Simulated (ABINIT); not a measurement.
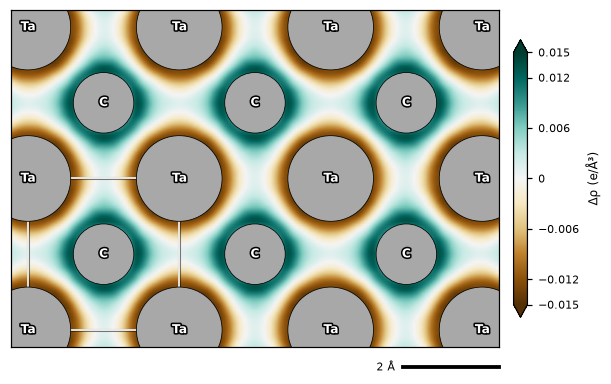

TaC. Difference of the valence pseudo-densities of two functionals at the same geometry, on the (110) plane of the calculation cell: one of LDA and RPBE less the other.

Space group Fm-3m.

Both computed with ABINIT (plane waves, PAW), on the same k-point mesh. Grey discs cover the atomic cores.

```
CELL_PARAMETERS angstrom
0.00000 2.22300 2.22300
2.22300 0.00000 2.22300
2.22300 2.22300 0.00000
ATOMIC_POSITIONS crystal
Ta 0.00000 0.00000 0.00000
C 0.50000 0.50000 0.50000
```

Q: Which was subtracted from which, and what does the map show?

A: It is RPBE less LDA. Against LDA, RPBE gives less density around Ta (−0.005 e/Å³ on average at 1.2 Å from the nucleus), more density around C (+0.012 e/Å³ on average at 0.8 Å from the nucleus) and a change of −0.005 e/Å³ at the midpoint of Ta–C.

Wall-clock times with 2 atoms in the input: LDA single point, 22 s; RPBE single point, 24 s. They ran on one thread of Arm Neoverse V1. The times give a sense of scale, and aren't a controlled comparison. The hosts were shared, so the times are rough.
